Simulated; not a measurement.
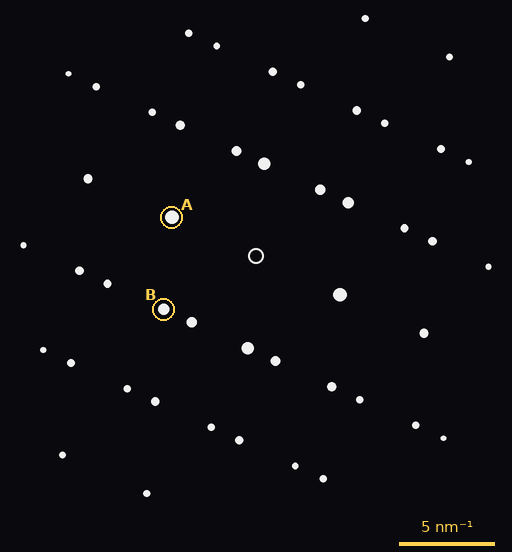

Computed electron diffraction pattern, 200 kV, single scattering only, B = 0.5 Å². Two individuals of a reflection twin are superposed (a geometric construction: whether this twin forms is not tested; the second individual is smaller and so fainter). Crystal: Ni, space group Fm-3m (No. 225), a = 3.552 Å, zone axis [110]. Structure: the input geometry of an electronic-structure calculation (not necessarily at equilibrium).

```cif
data_structure
_symmetry_space_group_name_H-M 'Fm-3m'
_symmetry_Int_Tables_number 225
_cell_length_a 3.5516
_cell_length_b 3.5516
_cell_length_c 3.5516
_cell_angle_alpha 90.000
_cell_angle_beta 90.000
_cell_angle_gamma 90.000
_cell_volume 44.80
loop_
_atom_site_label
_atom_site_type_symbol
_atom_site_symmetry_multiplicity
_atom_site_Wyckoff_symbol
_atom_site_fract_x
_atom_site_fract_y
_atom_site_fract_z
_atom_site_occupancy
Ni1 Ni 4 a 0.00000 0.00000 0.00000 1
```

In the first individual spot A is -1 1 1 and spot B is 0 0 2.

### Find the twin plane.

(1-1-1). The spot positions of the combined pattern are mirror-symmetric about the row through 1 -1 -1 (d = 2.051 Å), which both individuals share, while a single individual has only symmetry 2mm without that mirror line. Friedel's law adds the mirror line at right angles, so a twin on (1-12) would give the same picture; the more widely spaced plane was used.

### Which other reflections coincide?

Off the common row, 2 -2 4 and their kin fall on spots of the second individual; about 22 % of the first individual's visible spots are shared.

Time and hardware: the calculation behind this (2 atoms in its input) needed 6.9 s on 2 threads (processor not recorded). The program was a development build.
